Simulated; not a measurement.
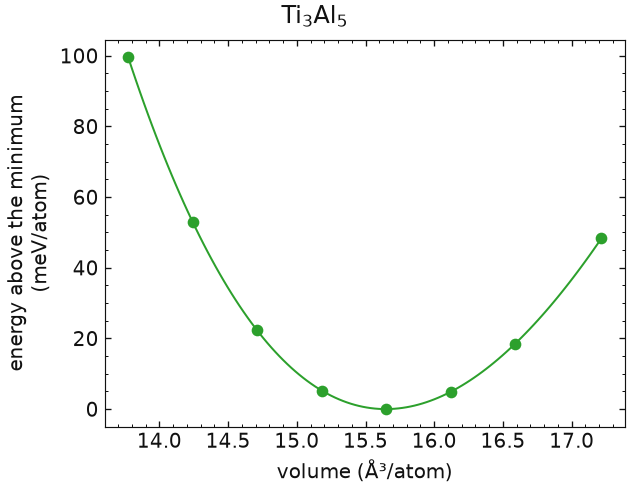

How it was computed, with an electronic-structure code: third-order Birch-Murnaghan fit to density functional energies at scaled volumes of the given relaxed cell, shape and atoms relaxed at each volume (as far as symmetry leaves them free); energies count from the fitted minimum; plane waves with PAW datasets, Γ-centred k mesh. Level: PBEsol, no spin polarisation.

- wave cutoff: 420 eV
- k mesh: 10×10×6
- occupations: Gaussian
- smearing width: 0.1 eV

Cell as given: a = 3.885 Å, b = 4.002 Å, c = 8.052 Å, α = 90.00°, β = 90.00°, γ = 90.00°; 8 atoms.

Figure. Energy above the minimum against volume for Ti₃Al₅, space group Pmmm (No. 47).

A third-order Birch–Murnaghan fit gives V0 = 15.65 Å³/atom, B0 = 115 GPa and B′ = 4.0. The energy above the minimum is 99.6 meV/atom at volume 13.773 Å³/atom and 48.3 meV/atom at 17.216 Å³/atom; the lowest computed point is at volume 15.651 Å³/atom (0.0 meV/atom), in a single well. The solid is metallic at every point.

Timing: 8 of the runs behind this (inputs of 8 atoms) took 27 to 78 s of wall time each (median 36 s), on 2 threads of Arm Neoverse V1 or Intel Xeon 6975P-C (Granite Rapids). The hosts were shared, and the program was a development build.
